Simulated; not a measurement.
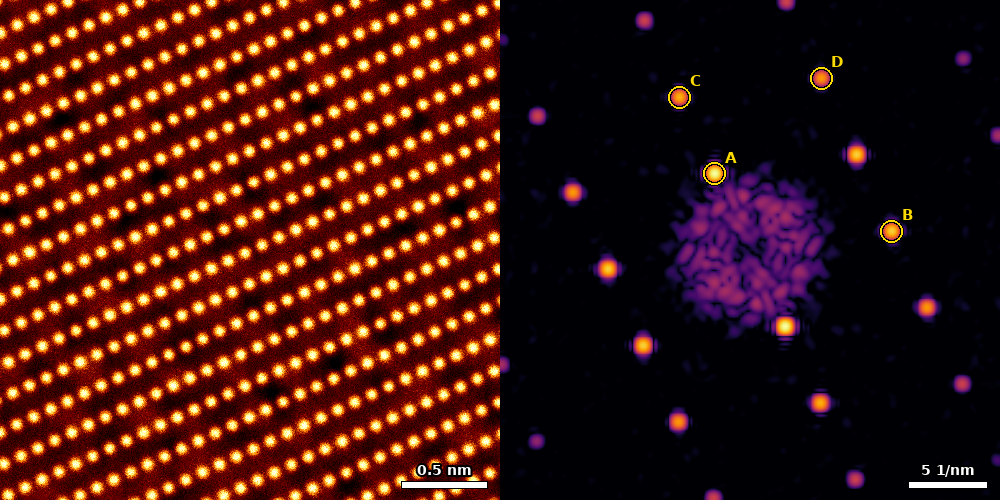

Z-contrast image of Ge (I4_1/amd, No. 141) along [112]. Simulated incoherent Z contrast: every atom adds Z^1.7 spread by a probe of 0.54 Å full width; channelling and multiple scattering are left out. The display is stretched by a gamma of 0.8; percentages refer to the linear signal. Shot noise and the speckle of an amorphous layer were added. Atomic positions: coordinates from a relaxation with DFT r2SCAN, scalar-relativistic, plane waves, PAW.

The right panel is the modulus of the image's Fourier transform on a logarithmic scale.

a = 5.133 Å, b = 5.133 Å, c = 2.834 Å, α = 90.00°, β = 90.00°, γ = 90.00°

> Index the marked spots and give their plane spacings (the zone axis points at the viewer; indices equivalent by symmetry, or all signs reversed, are as good).

A: (2 -2 0), d = 1.81 Å; B: (-3 -1 2), d = 1.07 Å; C: (4 -4 0), d = 0.91 Å; D: (1 -5 2), d = 0.82 Å. A and B enclose 107°, and every spot obeys the zone law hu + kv + lw = 0 for [112].

Run time: the r2SCAN cell relaxation behind this (2 atoms in its input) took 7.5 min on one thread (processor not recorded). The program was a development build.
